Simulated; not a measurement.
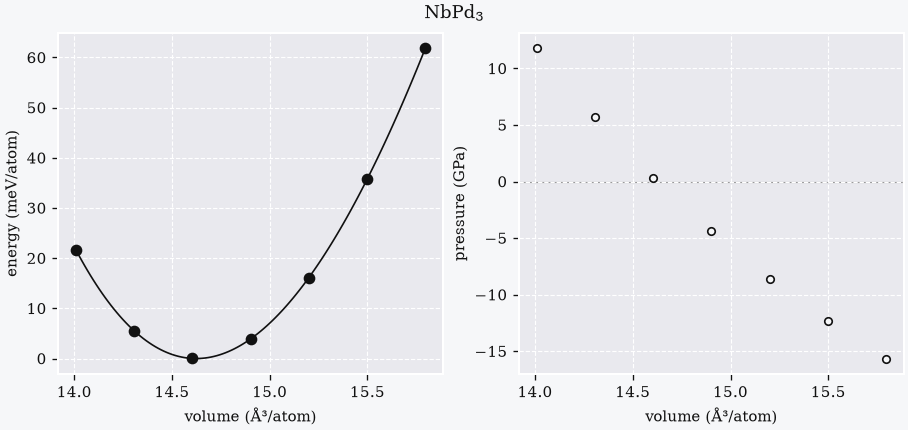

How it was computed, with an electronic-structure code: plane-wave DFT, no spin polarisation; energies at scaled volumes of the given cell, shape and fractions fixed, counted from the fit's minimum, third-order Birch-Murnaghan fit. Level: LDA.

- k mesh: 10×10×10
- occupations: Fermi–Dirac
- smearing width: 0.05 eV
- potentials: built-in PAW
- wave cutoff: 420 eV
- density cutoff: 1680 eV

Cell as given: a = 4.830 Å, b = 4.830 Å, c = 4.830 Å, α = 132.77°, β = 132.77°, γ = 69.02°; 4 atoms.

Figure. Energy and pressure against volume for NbPd₃, space group I4/mmm (No. 139).

A third-order Birch–Murnaghan fit gives V0 = 14.62 Å³/atom, B0 = 246 GPa and B′ = 5.0. The energy is 21.72 meV/atom at volume 14.01 Å³/atom and 61.80 meV/atom at 15.80 Å³/atom; the lowest computed point is at volume 14.60 Å³/atom (0.02 meV/atom), and no other minimum shows. The pressure falls from 11.78 GPa at volume 14.01 Å³/atom to −15.65 GPa at 15.80 Å³/atom, and changes sign near 14.63 Å³/atom.

Note: the atomic fractions, and in a volume scan the shape, are frozen while scaling, which makes layered, chain and framework solids too stiff.

Time and hardware: the LDA equation of state behind this (4 atoms in its input) took 40 s of wall time on 2 threads of Arm Neoverse V1. The host was shared with other jobs. The program was a development build.
